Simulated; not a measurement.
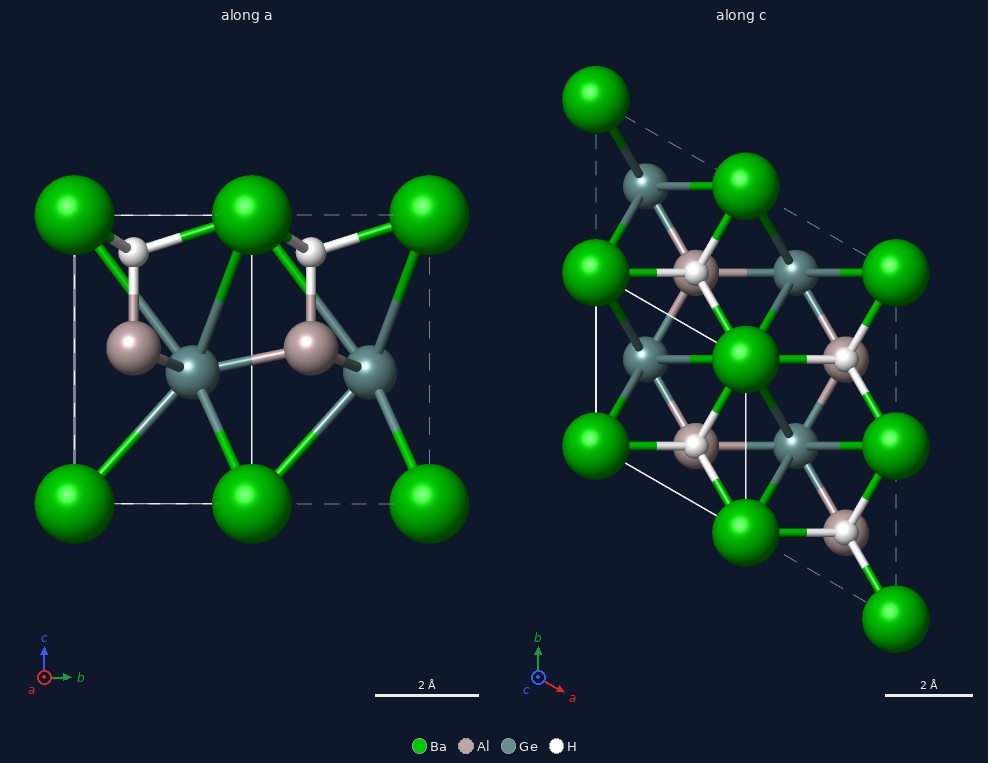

An orthographic ball-and-stick view of the structure, along the a axis and along the c axis. The conventional unit cell (solid box) is repeated to 2×2×1 cells.

BaAlGeH, space group P3m1 (No. 156), a = 4.00 Å, b = 4.00 Å, c = 5.63 Å, α = 90.00°, β = 90.00°, γ = 120.00°.

Setup: DFT PBEsol, scalar-relativistic, plane waves, PAW; cutoff 420 eV, 6×6×6 k-mesh, Gaussian smearing of 0.05 eV, no spin polarisation.

Question: Metal or not?

Answer: A semiconductor at this level, with a gap of 0.42 eV on the k-mesh (the true edges may lie between mesh points, so the gap can be somewhat smaller).

Question: What is the pressure at this volume?

Answer: The computed pressure is 7.4 GPa (compressed: it would expand). The stress isn't hydrostatic: its largest component is 13.3 GPa in size.

Its origin is a measured structure from the Crystallography Open Database. The cell was then strained or its atoms displaced on purpose. It went into a calculation with the program.

At this level of theory the run's own cell isn't at rest (compressed, at 7 GPa), so its distances can differ from those at equilibrium, the more so the softer the solid.

Timing: the PBEsol single point behind this (4 atoms in its input) took 9 s on one thread of Arm Neoverse V1, with a peak memory of 0.38 GiB. Command: `dft run input.yaml --threads 1 --pin off --max-ram 2560MiB --backend cpu --events-out ev --progress --plain --runs-dir out`. The host was shared, and the program was a development build.
